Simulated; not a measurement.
```
CELL_PARAMETERS angstrom
3.70704 0.00000 0.00000
-1.85352 3.21039 0.00000
0.00000 0.00000 22.79816
ATOMIC_POSITIONS crystal
Se 0.66667 0.33333 0.19738
Pt 0.00000 0.00000 0.25548
Se 0.33333 0.66667 0.31358
Se 0.33333 0.66667 0.47631
Pt 0.00000 0.00000 0.53441
Se 0.66667 0.33333 0.59251
```

A point of a scan over the structure, not its minimum; PAW files of the earlier set (soft_1).

Theory: DFT PBE+D3(BJ), scalar-relativistic, plane waves, PAW.

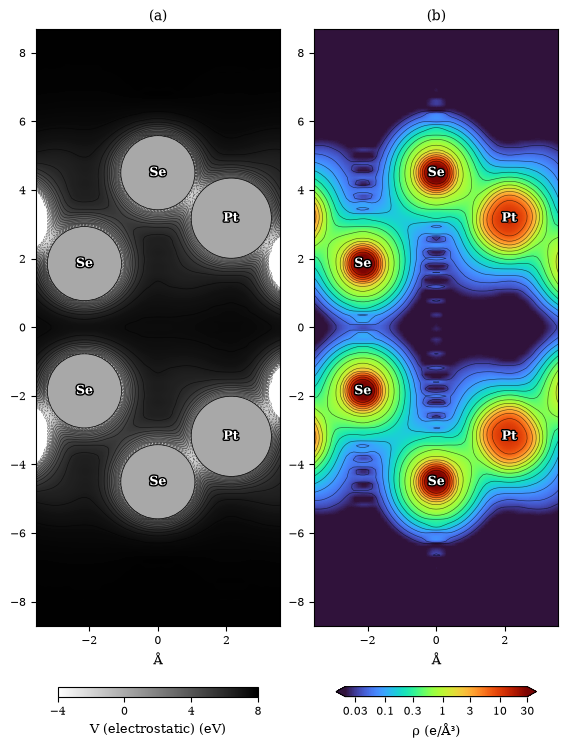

PtSe2 (slab). (a) electrostatic potential (local pseudopotential plus Hartree) felt by an electron; (b) valence electron density on the (110) plane of the calculation cell, a cut from vacuum to vacuum. Grey discs cover the atomic cores in the potential map.

In a PAW calculation such maps are meaningful between the atoms, not at the nuclei.

Question: What does the map show?

Answer: The plane passes through Se and Pt nuclei. Pt–Se (2.52 Å): ρ is about 0.57 e/Å³ halfway. The density dies away to nearly zero in the vacuum. Outside the cores the potential energy rises away from the atoms and is highest in the vacuum; its zero is arbitrary.

Question: Metal or insulator at this level of theory?

Answer: It is gapped, with a Kohn–Sham gap of 0.98 eV at the computed k-points (the band edges may lie off the mesh, which would make the gap smaller).

Timing: a run of the PBE+D3(BJ) single point behind this (6 atoms in its input) needed 15 s of wall time on 2 threads of AMD EPYC 7R43 (Zen 3), with a peak memory of 0.63 GiB. Launch command: `dft run input.yaml --threads 2 --pin off --max-ram 6144MiB --backend cpu --events-out ev --progress --plain --runs-dir out`. The host was shared, so the time is rough. The program was a development build.
